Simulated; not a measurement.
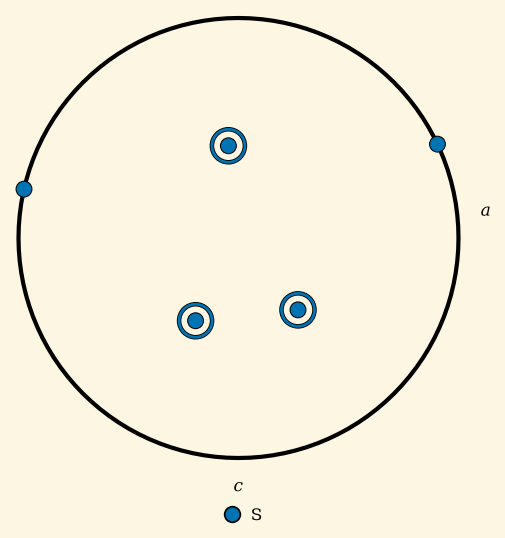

For ZrS₃, the geometry relaxed with DFT PBE, scalar-relativistic, plane waves, PAW: directions from one zirconium atom at (0.279, 3/4, 0.641) to its bonded neighbours, in stereographic projection down b (filled: above the plane of the page or in it, open: below). All values are computed from the atomic coordinates in the standard setting (tolerance 0.002 Å).

Neighbours are counted up to 3.36 Å for S. The symmetry elements of the site are drawn in: heavy lines are mirror planes (a heavy rim: a mirror in the plane of the page); lens, triangle, square and hexagon are 2-, 3-, 4- and 6-fold axes, a lens in an open square is −4, a triangle in an open hexagon −6; thin dashed diameters join the ends of axes that lie in the page; a small open circle marks inversion.

```cif
data_structure
_symmetry_space_group_name_H-M 'P 1'
_symmetry_Int_Tables_number 1
_cell_length_a 5.1940
_cell_length_b 3.6497
_cell_length_c 9.8495
_cell_angle_alpha 90.000
_cell_angle_beta 96.210
_cell_angle_gamma 90.000
_cell_volume 185.62
loop_
_atom_site_label
_atom_site_type_symbol
_atom_site_fract_x
_atom_site_fract_y
_atom_site_fract_z
_atom_site_occupancy
Zr1 Zr 0.27911 0.75000 0.64137 1
Zr2 Zr 0.72089 0.25000 0.35863 1
S1 S 0.88896 0.75000 0.19838 1
S2 S 0.11104 0.25000 0.80162 1
S3 S 0.23966 0.25000 0.45018 1
S4 S 0.76034 0.75000 0.54982 1
S5 S 0.51217 0.25000 0.80224 1
S6 S 0.48783 0.75000 0.19776 1
```

How many neighbours are there, and at what angles?

8: 2 S at 2.61 Å, 2 S at 2.62 Å, 2 S at 2.63 Å, 2 S at 2.75 Å. Angles between bonds: 47° (2×), 76° (2×), 77° (2×), 80° (4×), 87° (4×), 88° (2×), 89° (1×), 106° (2×), 125° (4×), 142° (1×), 156° (4×).

What is the site's symmetry in the crystal?

Point group m (Cs), order 2: one mirror plane. In P2₁/m (No. 11) this is Wyckoff position 2e.

The PBE cell relaxation behind this (8 atoms in its input) took 13 min of wall time on one thread (processor not recorded). Command: `dft run input.yaml --threads 1 --pin off --max-ram 2560MiB --backend cpu --events-out ev --progress --plain --runs-dir out`. The program was a development build.
